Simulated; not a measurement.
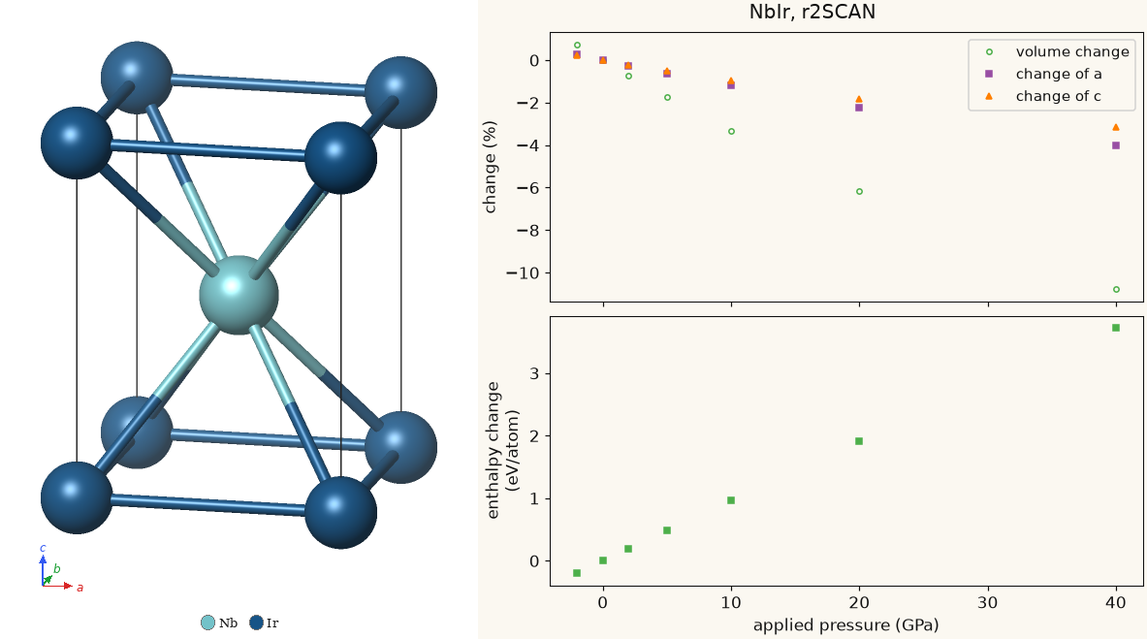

**Figure.** Volume change, change of a, change of c and enthalpy change against applied pressure for NbIr, space group P4/mmm (No. 123). The conventional cell is drawn beside the plot.

The change of b equals the change of a.

The volume change falls from 0.75 % at applied pressure −2 GPa to −10.79 % at 40 GPa. The change of a falls from 0.26 % at applied pressure −2 GPa to −4.02 % at 40 GPa. The change of c falls from 0.22 % at applied pressure −2 GPa to −3.17 % at 40 GPa. The enthalpy change rises from −0.20 eV/atom at applied pressure −2 GPa to 3.72 eV/atom at 40 GPa. The solid is metallic at every point.

Method: volume, enthalpy and cell of a crystal along a series of hydrostatic pressures at zero temperature, keeping its symmetry; changes are against the given cell; the k mesh follows the cell and the gap; plane waves with PAW datasets, Γ-centred k mesh; energies extrapolated to zero smearing. Level: r2SCAN, no spin polarisation.

wave cutoff 500 eV; occupations Gaussian; k mesh at zero pressure 14×14×12; smearing width at zero pressure 0.1 eV.

Structure:
```
Nb Ir
1.0
     2.86130    0.00000    0.00000
     0.00000    2.86130    0.00000
     0.00000    0.00000    3.86950
Nb Ir
1 1
Cartesian
  1.4306 1.4306 1.9347
  0.0000 0.0000 0.0000
```

Time and hardware: 7 timed runs behind this (inputs of 2 atoms) took 34 s to 1.8 min of wall time each (median 48 s), on one thread of Arm Neoverse V1 (where recorded). For example: r2SCAN cell relaxation, 1.8 min. Launch command of the longest: `dft run input.yaml --threads 1 --pin off --max-ram 2560MiB --backend cpu --events-out ev --progress --plain --runs-dir out`. Some hosts were shared with other jobs. The program was a development build.
